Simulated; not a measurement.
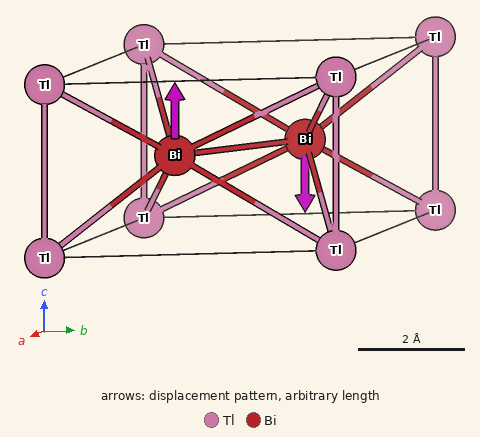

The lowest optical mode of crystalline TlBi₂, space group P6/mmm (No. 191), at the zone centre. The purple arrows are the displacements of the atoms (eigenvector over the root of the mass), of arbitrary overall length and sign. A ball-and-stick model of the cell of the calculation, seen slightly off an axis.

Theory: DFT PBEsol, scalar-relativistic, plane waves, PAW. (plane-wave cutoff 420 eV; k-point mesh 12 × 12 × 12; occupations fermi dirac; smearing width 0.15 eV; no spin polarisation)

The frequencies depend somewhat on the k-mesh and the smearing.

Q: Is the structure stable against all modes at this point?

A: Yes: this softest mode has a real frequency, and so have all others here. That speaks for this wave vector alone: the rest of the zone isn't judged here. This is the B₁g mode at 3.3 meV, the lowest optical level, silent by symmetry (neither infrared- nor Raman-active). The Tl atoms stay at rest; all motion is along c; atoms of one kind move against one another, with no net shift of their sublattice.

The PBEsol phonon run behind this took 5.9 min of wall time on one thread of Arm Neoverse V1, with a peak memory of 2.6 GiB. The command was `dft run input.yaml --threads 1 --pin off --max-ram 4096MiB --backend cpu --events-out ev --progress --plain --runs-dir out`. The host was shared, so the time is rough. The program was a development build.
